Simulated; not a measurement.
The structure in question:

```
Gd Mg
1.0
     3.82400    0.00000    0.00000
     0.00000    3.82400    0.00000
     0.00000    0.00000    3.82400
Gd Mg
1 1
Direct
  0.00000 0.00000 0.00000
  0.50000 0.50000 0.50000
```

Interpret the file: composition, symmetry and coordination.

The stoichiometry is GdMg. The structure has Pm-3m (No. 221) symmetry and a primitive cubic lattice. The prototype is caesium chloride (CsCl, B2) type. The cell comprises 1 formula unit: 1 Gd, 1 Mg. The Gd atoms are each bonded to eight Mg in a cubic arrangement at 3.31 Å. The Mg atoms are each bonded to eight Gd in a cubic arrangement at 3.31 Å. The bonds build a three-dimensional framework.

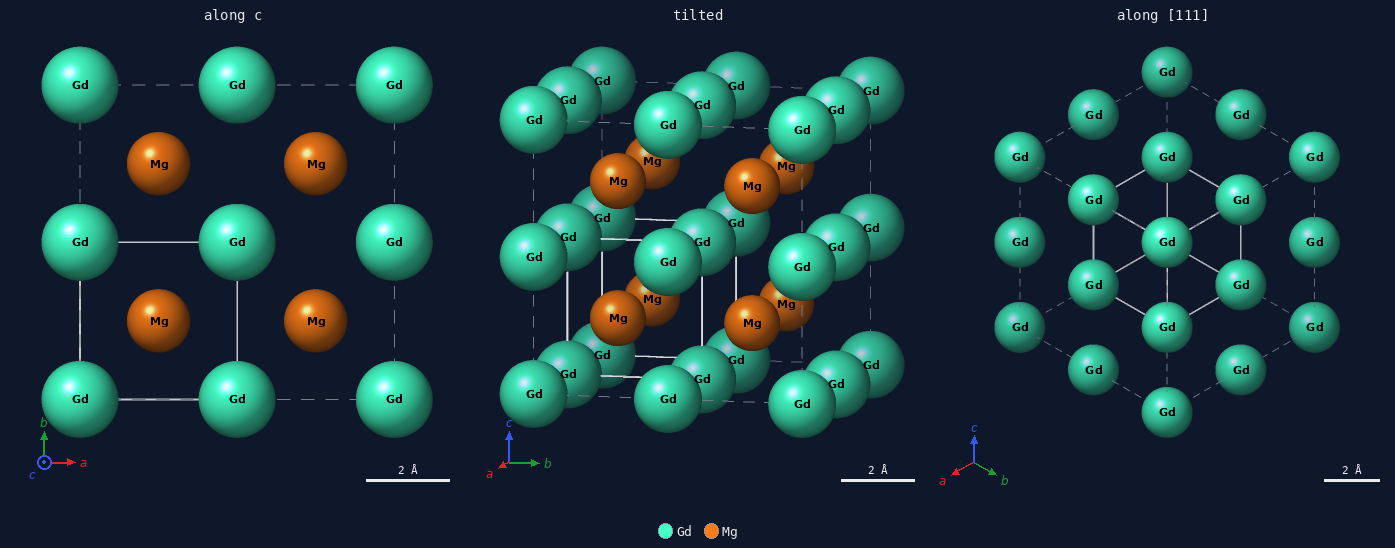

Crystal structure, spheres-only style, seen along the c axis, slightly off an axis and along [111]. The conventional unit cell (solid box) is repeated to 2×2×2 cells.

The model was built from a structure as deposited in the Crystallography Open Database. Earlier steps of the study may have refined or changed the cell and positions. It went into a calculation with the program.

The run behind this (2 atoms in its input) took 4.9 s of wall time on one thread (processor not recorded). The program was a development build.
